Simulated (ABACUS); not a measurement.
## Run report: Zr, geometry relaxation (part 2 of 2)

Continued. System: Zr (Im-3m, 1 atom in the cell). Method: Kohn-Sham DFT of a periodic cell, PBE, SG15 ONCV 1.2 PBE, no spin polarisation (ABACUS 3.10.1); cutoff 897.98 eV, 7×7×7 k-mesh, fermi-dirac of 0.05 eV. The structure derives from an entry of the Crystallography Open Database. It belongs to a series of runs on one base structure; here: functional = PBE.

Geometry of the input (Å; fractional positions):
```
-1.8100  1.8100  1.8100
1.8100  -1.8100  1.8100
1.8100  1.8100  -1.8100
Zr 0.0000  0.0000  0.0000
```

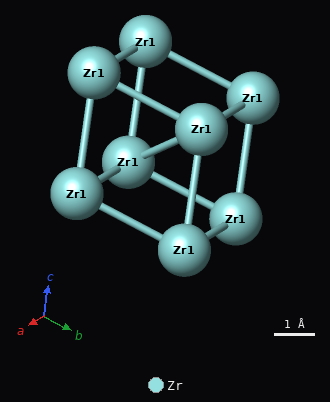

The geometry at step 1 of the log (ball-and-stick view of the cell of the calculation, seen slightly off an axis; atoms are numbered from 1 in the order of the input).

Log, continued
```
----------------------------------------------------------
 E_KohnSham     -94.8704045114       -1290.7780729204
 E_Harris       -94.8709510992       -1290.7855096291
 E_Fermi        0.9893954441         13.4614156147
----------------------------------------------------------

 PW ALGORITHM --------------- ION=   1  ELEC=   5--------------------------------

 Density error is 7.36503917403e-08
                          Error Threshold = 2.4323421517e-09
----------------------------------------------------------
     Energy           Rydberg                 eV
----------------------------------------------------------
 E_KohnSham     -94.8704046000       -1290.7780741256
 E_Harris       -94.8708911680       -1290.7846942229
 E_Fermi        0.9894032151         13.4615213444
----------------------------------------------------------

 PW ALGORITHM --------------- ION=   1  ELEC=   6--------------------------------

 Density error is 8.14224151972e-09
                          Error Threshold = 6.13753264503e-10
----------------------------------------------------------
     Energy           Rydberg                 eV
----------------------------------------------------------
 E_KohnSham     -94.8704046061       -1290.7780742089
 E_KS(sigma->0) -94.8691912827       -1290.7615660969
 E_Harris       -94.8699754261       -1290.7722349146
 E_band         -7.3774013123        -100.3746942794
 E_one_elec     -20.9123249990       -284.5267784148
 E_Hartree      14.4466606870        196.5569024159
 E_xc           -11.7959284565       -160.4918402092
 E_Ewald        -76.6063851907       -1042.2833417767
 E_entropy(-TS) -0.0024266468        -0.0330162240
 E_descf        0.0000000000         0.0000000000
 E_exx          0.0000000000         0.0000000000
 E_Fermi        0.9894000662         13.4614785019
----------------------------------------------------------

 charge density convergence is achieved
 final etot is -1290.7780742 eV
 EFERMI = 13.461478502 eV

 STATE ENERGY(eV) AND OCCUPATIONS    NSPIN == 1
[... levels at 5 further k points ...]

------------------------------------------------------------------------------------------
 TOTAL-FORCE (eV/Angstrom)
------------------------------------------------------------------------------------------
                       Zr1         0.0000000000         0.0000000000         0.0000000000
------------------------------------------------------------------------------------------

----------------------------------------------------------------
 TOTAL-STRESS (KBAR)
----------------------------------------------------------------
       -19.8475793066         0.0000000000         0.0000000000
         0.0000000000       -19.8475793066        -0.0000000000
        -0.0000000000        -0.0000000000       -19.8475793066
----------------------------------------------------------------
 TOTAL-PRESSURE: -19.847579 KBAR

 Largest gradient in force is 0.000000 eV/A.
 Threshold is 0.010000 eV/A.

 Largest gradient in stress is 19.847579 kbar.
 Threshold is 0.500000 kbar.

 Relaxation is not converged yet!
DIRECT COORDINATES
    atom                   x                   y                   z     mag                  vx                  vy                  vz
taud_Zr1            0.0000000000        0.0000000000        0.0000000000  0.0000        0.0000000000        0.0000000000        0.0000000000

                          Volume (Bohr^3) = 153.111977
                             Volume (A^3) = 22.688827

 Lattice vectors: (Cartesian coordinate: in unit of a_0)
            -1.783409           +1.783409           +1.783409
            +1.783409           -1.783409           +1.783409
            +1.783409           +1.783409           -1.783409
 Reciprocal vectors: (Cartesian coordinate: in unit of 2 pi/a_0)
            +0.000000           +0.280362           +0.280362
            +0.280362           +0.000000           +0.280362
            +0.280362           +0.280362           +0.000000

 -------------------------------------------
 STEP OF RELAXATION : 2
 -------------------------------------------

[... set-up of the moved cell ...]

 PW ALGORITHM --------------- ION=   2  ELEC=   1--------------------------------
 Notice: Threshold on eigenvalues was too large.
 hsover_error=0.120000 > DRHO=0.000094
 Origin diag ethr = 0.010000
 New diag ethr = 0.000001

 Density error is 0.000083132283
                          Error Threshold = 0.000000783614
----------------------------------------------------------
     Energy           Rydberg                 eV
----------------------------------------------------------
 E_KohnSham     -94.8705961528       -1290.7806803346
 E_Harris       -94.8253491172       -1290.1650628330
 E_Fermi        1.0417946473         14.1743433492
----------------------------------------------------------

[... 2 further cycles ...]
 PW ALGORITHM --------------- ION=   2  ELEC=   4--------------------------------

 Density error is 0.000000003147
                          Error Threshold = 0.000000001876
----------------------------------------------------------
     Energy           Rydberg                 eV
----------------------------------------------------------
 E_KohnSham     -94.8706096732       -1290.7808642890
 E_KS(sigma->0) -94.8694335374       -1290.7648621414
 E_Harris       -94.8703417186       -1290.7772185802
 E_band         -6.6893834603        -91.0137311664
 E_one_elec     -19.2898181214       -262.4514398346
 E_Hartree      14.0071420824        190.5769450160
 E_xc           -11.8369616684       -161.0501256977
 E_Ewald        -77.7486196943       -1057.8242394776
 E_entropy(-TS) -0.0023522715        -0.0320042951
 E_descf        0.0000000000         0.0000000000
 E_exx          0.0000000000         0.0000000000
 E_Fermi        1.0428464491         14.1886538474
----------------------------------------------------------

 charge density convergence is achieved
 final etot is -1290.78086428897 eV
 EFERMI = 14.18865384739 eV

 STATE ENERGY(eV) AND OCCUPATIONS    NSPIN == 1
[... levels at 5 further k points ...]

------------------------------------------------------------------------------------------
 TOTAL-FORCE (eV/Angstrom)
------------------------------------------------------------------------------------------
                       Zr1         0.0000000000         0.0000000000         0.0000000000
------------------------------------------------------------------------------------------

----------------------------------------------------------------
 TOTAL-STRESS (KBAR)
----------------------------------------------------------------
        12.0867496995         0.0000000000         0.0000000000
         0.0000000000        12.0867496995        -0.0000000000
        -0.0000000000        -0.0000000000        12.0867496995
----------------------------------------------------------------
 TOTAL-PRESSURE: 12.086750 KBAR

 Largest gradient in force is 0.000000 eV/A.
 Threshold is 0.010000 eV/A.

 Largest gradient in stress is 12.086750 kbar.
 Threshold is 0.500000 kbar.

 Relaxation is not converged yet!
DIRECT COORDINATES
    atom                   x                   y                   z     mag                  vx                  vy                  vz
taud_Zr1            0.0000000000        0.0000000000        0.0000000000  0.0000        0.0000000000        0.0000000000        0.0000000000

                          Volume (Bohr^3) = 155.606219
                             Volume (A^3) = 23.058435

 Lattice vectors: (Cartesian coordinate: in unit of a_0)
            -1.793041           +1.793041           +1.793041
            +1.793041           -1.793041           +1.793041
            +1.793041           +1.793041           -1.793041
 Reciprocal vectors: (Cartesian coordinate: in unit of 2 pi/a_0)
            +0.000000           +0.278856           +0.278856
            +0.278856           +0.000000           +0.278856
            +0.278856           +0.278856           +0.000000

 -------------------------------------------
 STEP OF RELAXATION : 3
 -------------------------------------------

[... set-up of the moved cell ...]

 PW ALGORITHM --------------- ION=   3  ELEC=   1--------------------------------
 Notice: Threshold on eigenvalues was too large.
 hsover_error=0.120000 > DRHO=0.000160
 Origin diag ethr = 0.010000
 New diag ethr = 0.000001

 Density error is 0.000155536484
                          Error Threshold = 0.000001333511
----------------------------------------------------------
     Energy           Rydberg                 eV
----------------------------------------------------------
 E_KohnSham     -94.8706851488       -1290.7818911877
 E_Harris       -94.9329420154       -1291.6289393125
 E_Fermi        1.0246313312         13.9408244534
----------------------------------------------------------

[... 2 further cycles ...]
 PW ALGORITHM --------------- ION=   3  ELEC=   4--------------------------------

 Density error is 0.000000006506
                          Error Threshold = 0.000000003798
----------------------------------------------------------
     Energy           Rydberg                 eV
----------------------------------------------------------
 E_KohnSham     -94.8707108957       -1290.7822414917
 E_KS(sigma->0) -94.8695046159       -1290.7658292129
 E_Harris       -94.8711065740       -1290.7876249712
 E_band         -6.9415885483        -94.4451574281
 E_one_elec     -19.8820447956       -270.5090971116
 E_Hartree      14.1665014094        192.7451398929
 E_xc           -11.8217906561       -160.8437134859
 E_Ewald        -77.3309642938       -1052.1417462296
 E_entropy(-TS) -0.0024125596        -0.0328245576
 E_descf        0.0000000000         0.0000000000
 E_exx          0.0000000000         0.0000000000
 E_Fermi        1.0231966846         13.9213050850
----------------------------------------------------------

 charge density convergence is achieved
 final etot is -1290.78224149173 eV
 EFERMI = 13.92130508505 eV

 STATE ENERGY(eV) AND OCCUPATIONS    NSPIN == 1
 1/5 kpoint (Cartesian) = 0.00000 0.00000 0.00000 (1481 pws)
       1     -34.614751       0.005831
       2     -12.115209       0.005831
       3     -12.115209       0.005831
       4     -12.115209       0.005831
       5       8.488094       0.005831
       6      14.998092       0.000000
       7      14.998092       0.000000
       8      14.998092       0.000000
       9      17.494470       0.000000
      10      17.494470       0.000000

 2/5 kpoint (Cartesian) = 0.03984 -0.03984 0.00000 (1457 pws)
       1     -34.585522       0.069971
       2     -12.313615       0.069971
       3     -12.176024       0.069971
       4     -12.116660       0.069971
       5       9.158244       0.069971
       6      14.574815       0.000000
       7      14.781006       0.000000
       8      15.669608       0.000000
       9      17.026266       0.000000
      10      17.506754       0.000000

 3/5 kpoint (Cartesian) = 0.07967 -0.07967 0.00000 (1456 pws)
       1     -34.519165       0.069971
       2     -12.738887       0.069971
       3     -12.309859       0.069971
       4     -12.120081       0.069971
       5      10.574059       0.069971
       6      13.786855       0.065519
       7      14.240285       0.000118
       8      17.158674       0.000000
       9      17.519001       0.000000
      10      17.700867       0.000000

 4/5 kpoint (Cartesian) = 0.11951 -0.11951 0.00000 (1458 pws)
       1     -34.465252       0.069971
       2     -13.062138       0.069971
       3     -12.414482       0.069971
       4     -12.122957       0.069971
       5      11.071973       0.069971
       6      13.262307       0.069971
       7      15.135305       0.000000
       8      17.501868       0.000000
       9      18.082366       0.000000
      10      19.766879       0.000000

 5/5 kpoint (Cartesian) = 0.03984 0.03984 -0.07967 (1450 pws)
       1     -34.537686       0.139942
       2     -12.603594       0.139942
       3     -12.252036       0.139942
       4     -12.162071       0.139942
       5      10.283495       0.139942
       6      14.067379       0.007151
       7      14.128891       0.002168
       8      16.697599       0.000000
       9      17.067213       0.000000
      10      17.865482       0.000000

------------------------------------------------------------------------------------------
 TOTAL-FORCE (eV/Angstrom)
------------------------------------------------------------------------------------------
                       Zr1         0.0000000000         0.0000000000         0.0000000000
------------------------------------------------------------------------------------------

----------------------------------------------------------------
 TOTAL-STRESS (KBAR)
----------------------------------------------------------------
        -0.1263797795        -0.0000000000        -0.0000000000
        -0.0000000000        -0.1263797795         0.0000000000
         0.0000000000         0.0000000000        -0.1263797795
----------------------------------------------------------------
 TOTAL-PRESSURE: -0.126380 KBAR

 Largest gradient in force is 0.000000 eV/A.
 Threshold is 0.010000 eV/A.

 Largest gradient in stress is 0.126380 kbar.
 Threshold is 0.500000 kbar.

 Relaxation is converged!

 --------------------------------------------
 !FINAL_ETOT_IS -1290.7822414917252445 eV
 --------------------------------------------
```

Standard output
```
ABACUS v3.10.1

               Atomic-orbital Based Ab-initio Computation at UStc

%%%%%%%%%%%%%%%%%%%%%%%%%%%%%%%%%%%%%%%%%%%%%%%%%%%%%%%%%%%%%%%%%%%%%%%%%%%%%%%%%%%%%%%%%%%%%%%%%%%%%%%%%
 Warning: the number of valence electrons in pseudopotential > 4 for Zr: [Kr] 4d2 5s2
 Pseudopotentials with additional electrons can yield (more) accurate outcomes, but may be less efficient.
 If you're confident that your chosen pseudopotential is appropriate, you can safely ignore this warning.
%%%%%%%%%%%%%%%%%%%%%%%%%%%%%%%%%%%%%%%%%%%%%%%%%%%%%%%%%%%%%%%%%%%%%%%%%%%%%%%%%%%%%%%%%%%%%%%%%%%%%%%%%

 UNIFORM GRID DIM        : 32 * 32 * 32
 UNIFORM GRID DIM(BIG)   : 32 * 32 * 32
 ---------------------------------------------------------
 Cell relaxation calculations
 ---------------------------------------------------------
 SPIN    KPOINTS         PROCESSORS  THREADS
 1       20              4           4
 ---------------------------------------------------------
 Use plane wave basis
 ---------------------------------------------------------
 ELEMENT NATOM       XC
 Zr      1
 ---------------------------------------------------------
 Initial plane wave basis and FFT box
 ---------------------------------------------------------
 -------------------------------------------
 STEP OF RELAXATION : 1
 -------------------------------------------
 START CHARGE      : atomic
 ITER       ETOT/eV          EDIFF/eV         DRHO     TIME/s
 DA1     -1.29065756e+03   0.00000000e+00   3.9244e-02   0.38
 DA2     -1.29077655e+03  -1.18980818e-01   5.2764e-04   0.15
 DA3     -1.29077804e+03  -1.49477534e-03   3.5635e-05   0.16
 DA4     -1.29077807e+03  -3.27303839e-05   2.9188e-07   0.11
 DA5     -1.29077807e+03  -1.20518183e-06   7.3650e-08   0.15
 DA6     -1.29077807e+03  -8.33349857e-08   8.1422e-09   0.13
----------------------------------------------------------------
 TOTAL-STRESS (KBAR)
----------------------------------------------------------------
       -19.8475793066         0.0000000000         0.0000000000
         0.0000000000       -19.8475793066        -0.0000000000
        -0.0000000000        -0.0000000000       -19.8475793066
----------------------------------------------------------------
 TOTAL-PRESSURE: -19.847579 KBAR

 ETOT DIFF (eV)       : 0.000000
 LARGEST GRAD (eV/A)  : 0.000000
 -------------------------------------------
 STEP OF RELAXATION : 2
 -------------------------------------------
 ITER       ETOT/eV          EDIFF/eV         DRHO     TIME/s
 DA1     -1.29078068e+03   0.00000000e+00   8.3132e-05   0.25
 DA2     -1.29078086e+03  -1.79256199e-04   2.2498e-06   0.14
 DA3     -1.29078086e+03  -4.48418727e-06   2.2513e-07   0.12
 DA4     -1.29078086e+03  -2.13940223e-07   3.1467e-09   0.11
----------------------------------------------------------------
 TOTAL-STRESS (KBAR)
----------------------------------------------------------------
        12.0867496995         0.0000000000         0.0000000000
         0.0000000000        12.0867496995        -0.0000000000
        -0.0000000000        -0.0000000000        12.0867496995
----------------------------------------------------------------
 TOTAL-PRESSURE: 12.086750 KBAR

 ETOT DIFF (eV)       : -0.002790
 LARGEST GRAD (eV/A)  : 0.000000
 -------------------------------------------
 STEP OF RELAXATION : 3
 -------------------------------------------
 ITER       ETOT/eV          EDIFF/eV         DRHO     TIME/s
 DA1     -1.29078189e+03   0.00000000e+00   1.5554e-04   0.21
 DA2     -1.29078223e+03  -3.41077968e-04   4.3926e-06   0.13
 DA3     -1.29078224e+03  -8.81432714e-06   4.5575e-07   0.12
 DA4     -1.29078224e+03  -4.11754013e-07   6.5065e-09   0.11
----------------------------------------------------------------
 TOTAL-STRESS (KBAR)
----------------------------------------------------------------
        -0.1263797795        -0.0000000000        -0.0000000000
        -0.0000000000        -0.1263797795         0.0000000000
         0.0000000000         0.0000000000        -0.1263797795
----------------------------------------------------------------
 TOTAL-PRESSURE: -0.126380 KBAR

 ETOT DIFF (eV)       : -0.001377
 LARGEST GRAD (eV/A)  : 0.000000
```

Trajectory as extended XYZ (Å, eV, eV/Å), 3 frames, from step=0 to step=2
```
1
Lattice="-1.8100 1.8100 1.8100 1.8100 -1.8100 1.8100 1.8100 1.8100 -1.8100" Properties=species:S:1:pos:R:3:forces:R:3 step=0 energy=-1290.77807 pressure_GPa=-1.98
Zr    0.0000    0.0000    0.0000    0.0000   0.0000   0.0000
1
Lattice="-1.7834 1.7834 1.7834 1.7834 -1.7834 1.7834 1.7834 1.7834 -1.7834" Properties=species:S:1:pos:R:3:forces:R:3 step=1 energy=-1290.78086 pressure_GPa=1.21
Zr    0.0000    0.0000    0.0000    0.0000   0.0000   0.0000
1
Lattice="-1.7930 1.7930 1.7930 1.7930 -1.7930 1.7930 1.7930 1.7930 -1.7930" Properties=species:S:1:pos:R:3:forces:R:3 step=2 energy=-1290.78224 pressure_GPa=-0.01
Zr    0.0000    0.0000    0.0000    0.0000   0.0000   0.0000
```

Key numbers

```tsv
quantity	value
outcome	converged
space group (tolerance 0.01 Å)	Im-3m (229)
electrons treated	12
free energy	−1290.7822 eV
Fermi energy	13.921 eV
gap on the k-point mesh	none (metallic)
pressure	−0.01 GPa
final volume	23.06 Å³
largest force (length of the vector) at the end	under 0.001 eV/Å
final cell	a = 3.106 Å, b = 3.106 Å, c = 3.106 Å, α = 109.47°, β = 109.47°, γ = 109.47°
hardware	4 threads of Intel Xeon @ 2.90GHz (Ice Lake), 176 GiB of memory available, shared host
wall time	4.2 s (CPU time 14 s)
peak memory	0.36 GiB
```
